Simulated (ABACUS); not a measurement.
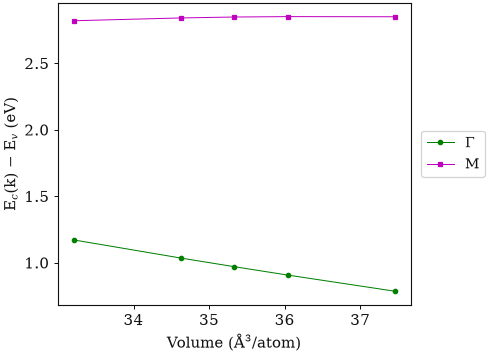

Lowest conduction level at each named k point, counted from the valence-band top at Γ.

System: wurtzite CdTe, space group P6_3mc, 4 atoms in the cell. The cell is scaled at fixed shape and fractional positions. At 35.33 Å³/atom, a = 4.633 Å, c = 7.602 Å (hexagonal axes). Method: r2SCAN, SG15 ONCV 1.2 PBE, no spin polarisation, no spin-orbit coupling, 4×4×3 k mesh, 1619 eV cutoff, Fermi-Dirac smearing of 0.05 eV (ABACUS 3.10.1).

**How does each level move from 33.21 Å³/atom to 37.45 Å³/atom?**

Γ falls by 0.38 eV and M rises by 0.03 eV.

**What are the deformation potentials dE/d ln V?**

Straight lines against ln V have slopes of −3.2 eV at Γ and +0.3 eV at M.

**Which of these conduction levels is lowest, and does that change?**

The lowest is the one at Γ, over the whole range, so among these points the gap stays direct.

The values:
| volume | Γ (eV) | M (eV) |
| --- | --- | --- |
| 33.21 Å³/atom | 1.17 | 2.82 |
| 34.63 Å³/atom | 1.03 | 2.84 |
| 35.33 Å³/atom | 0.97 | 2.85 |
| 36.04 Å³/atom | 0.91 | 2.85 |
| 37.45 Å³/atom | 0.79 | 2.85 |

The potentials were made for another functional. Spin-orbit coupling is left out, which matters for Te. LDA, GGA and most meta-GGA functionals understate gaps. The usual form of CdTe is zincblende.

Wall time of the runs with 4 atoms in the input: r2SCAN band structure, 93 s; r2SCAN equation of state (4 runs), 85 s to 1.8 min each. They ran on 4 MPI ranks of Intel Xeon Platinum 8488C (Sapphire Rapids). Launch command: `OMP_NUM_THREADS=1 mpirun -np 4 abacus > log`. Each time covers all that its run computed. The hosts were shared with other jobs, which can slow a run.
